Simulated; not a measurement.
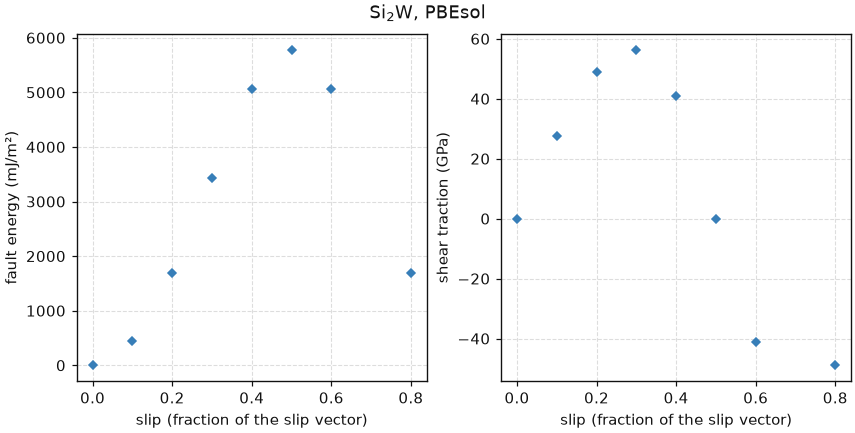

The plot gives the computed fault energy and shear traction against slip for Si₂W, space group I4/mmm (No. 139).

The given structure:
```
CELL_PARAMETERS angstrom
-3.20250 0.00000 0.00000
0.00000 -3.20250 0.00000
0.00000 0.00000 15.63147
ATOMIC_POSITIONS crystal
Si 0.50000 0.50000 0.29225
Si 0.00000 0.00000 0.04225
Si 0.50000 0.50000 0.79225
Si 0.00000 0.00000 0.54225
Si 0.50000 0.50000 0.45775
Si 0.00000 0.00000 0.20775
Si 0.50000 0.50000 0.95775
Si 0.00000 0.00000 0.70775
W 0.00000 0.00000 0.87500
W 0.50000 0.50000 0.62500
W 0.00000 0.00000 0.37500
W 0.50000 0.50000 0.12500
```

How it was computed, with an electronic-structure code: rigid slide of a crystal across a plane by tilting cell vector c, one fault a cell, unrelaxed, by plane-wave density functional theory with PAW datasets, free energies less that of the undisturbed cell; scalar-relativistic. Level: PBEsol, no spin polarisation.

- wave cutoff: 420 eV
- k mesh: 15×15×3
- occupations: Gaussian
- smearing width: 0.15 eV
- k shift: (0, 0, 0) (mesh steps)
- start: relaxed
- height of the cut: 0 (fraction of cell vector c)
- slip vector: (1, 0) (multiples of cell vectors a and b)

The points at slip 0.6 and 0.8 follow from computed ones by symmetry.

### How high is the barrier to slip, and is there a metastable fault?

The highest fault energy among the points, a lower bound to the barrier to rigid slip along this vector, is 5780 mJ/m² at slip 0.5; no local minimum, hence no metastable fault, shows among the points.

### How does the shear traction vary with slip?

It goes from 0 GPa at slip 0.0 to −49 GPa at 0.8, not monotonically, with a high of 56 GPa at 0.3.

The computed values:

| slip (fraction of the slip vector) | fault energy (mJ/m²) | shear traction (GPa) |
| --- | --- | --- |
| 0.0 | 0.0 | 0 |
| 0.1 | 448.5 | 28 |
| 0.2 | 1698.3 | 49 |
| 0.3 | 3432.8 | 56 |
| 0.4 | 5061.9 | 41 |
| 0.5 | 5778.8 | 0 |
| 0.6 | 5061.9 | −41 |
| 0.8 | 1698.3 | −49 |

Time and hardware: 6 of the runs behind this (PBEsol single point; inputs of 12 atoms) needed 24 to 65 s of wall time each (median 49 s), on 2 threads of Arm Neoverse V2. Launch command: `dft run input.yaml --threads 2 --pin off --max-ram 5120MiB --backend cpu --events-out ev --progress --plain --runs-dir out`. The hosts were shared with other jobs. The program was a development build.
